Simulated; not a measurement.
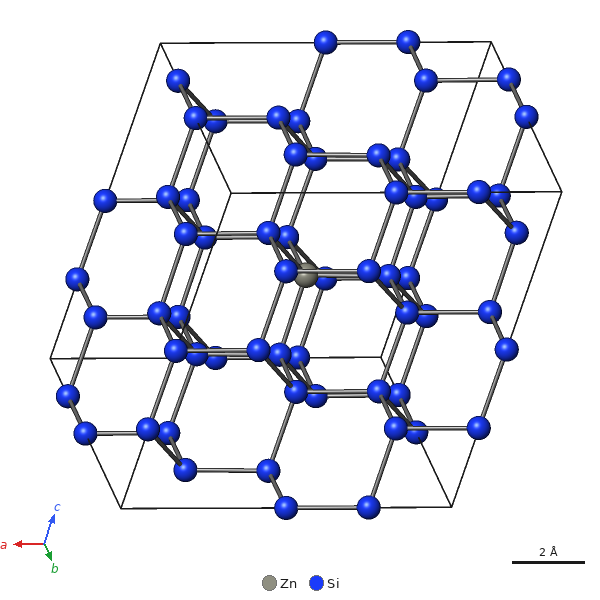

Ball-and-stick model, viewed from a general direction. One supercell is framed, with atoms on its boundary repeated. The host is Si, in a cell of 32 sites, and the cell is neutral.

Question: Identify the point defect.

Answer: Zinc on a silicon site (a substitutional impurity). It is bonded to four Si in a tetrahedral arrangement at about 2.3 Å.

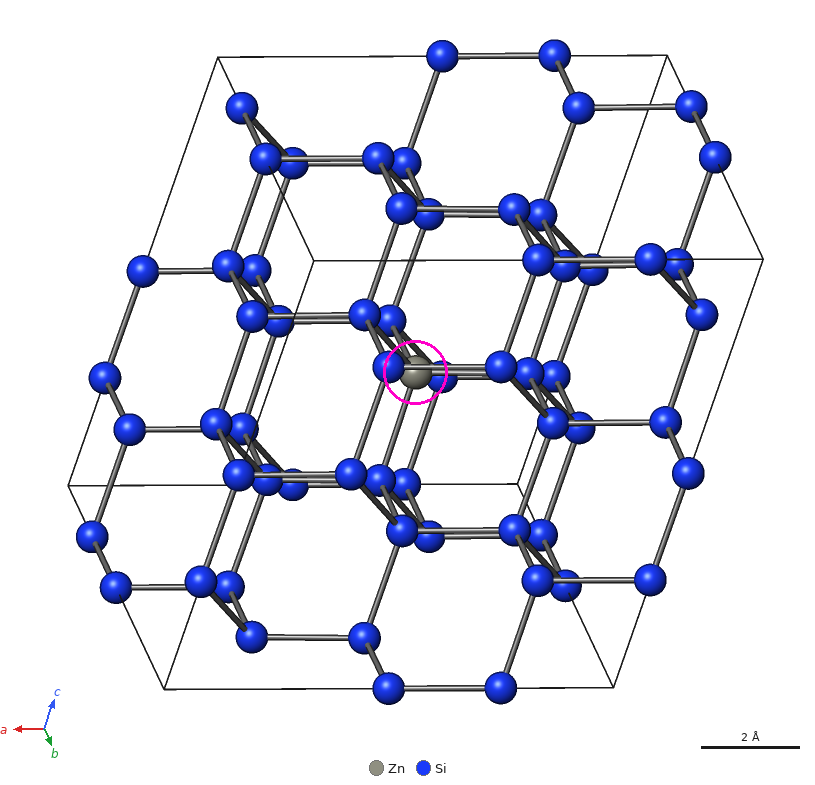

The same cell with a ring at the defect's site.

The atoms were relaxed in the host's cell with DFT LDA, scalar-relativistic, plane waves, PAW.

The LDA relaxation behind this (32 atoms in its input) needed 9 min (wall time) on 4 threads of Intel Xeon at 2.1 GHz (Emerald Rapids), with a peak memory of 1.9 GiB. The machine was shared with other jobs. The program was a development build.
